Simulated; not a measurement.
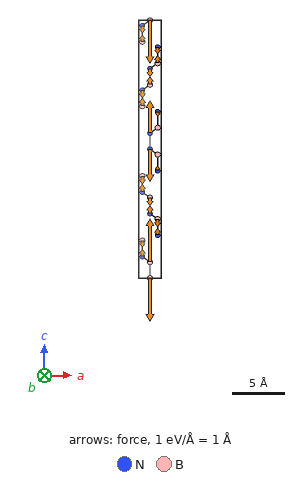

Starting geometry of an interface cell of composition BN with the computed forces as orange arrows. Style: ball-and-stick. Shown: the cell of the calculation (origin shifted), along the b axis.

Case: symmetric tilt boundary Sigma 3 (1 1 1), mirror between planes, shift [0, 0].

Method: DFT PBE, scalar-relativistic, plane waves, PAW. Settings: plane-wave cutoff 420 eV; k-point mesh 12 × 12 × 1; occupations gaussian; smearing width 0.05 eV; no spin polarisation; cell relaxed at fixed a, b, alpha, beta, gamma; force threshold 0.02 eV/Å; at most 60 steps.

Q: Is this structure relaxed? If not, where do the atoms go?

A: It isn't relaxed: the largest force vector, on B atoms, is 4.27 eV/Å. The final displacements follow the starting forces only in part (cosine between the two patterns 0.68). After 7 accepted moves (11 points after the start) the energy has fallen by 0.977 eV per cell of the calculation. Largest force component: 4.3 eV/Å at the start, 0.0026 eV/Å at the end. Pressure: 4.90 GPa at the start and 0.80 GPa at the end. The line search rejected the trial steps at points 4, 6 of the run, counted from 0. The SCF was repeated twice at an unchanged geometry on a basis and grid sized afresh for the cell, which shifted the energy by 19.5 meV per cell of the calculation at most. The largest moves relative to the cell, 0.20 Å, are those of N atoms. By element the largest moves are N 0.20 Å, B 0.10 Å. The drawn cell changes as follows: a = b unchanged at 2.563 Å, c 25.113 → 25.574 Å (+1.8 %); the volume changes by +1.8 %. Some distances before and after: N–N 1.570 → 1.993 Å, B–B 1.570 → 1.804 Å, B–N 1.570 → 1.607 Å, B–N 1.570 → 1.539 Å. Bond angles that change, for instance: N–B–N 109.5° → 106.0°, N–B–N 109.5° → 112.7°, B–N–B 109.5° → 112.7°.

Timing: the PBE cell relaxation behind this (24 atoms in its input) took 3.6 min of wall time on 2 threads of Arm Neoverse V1, with a peak memory of 0.51 GiB. The command was `dft run input.yaml --threads 2 --pin off --max-ram 5120MiB --backend cpu --events-out ev --progress --plain --runs-dir out`. The host was shared, and the program was a development build.
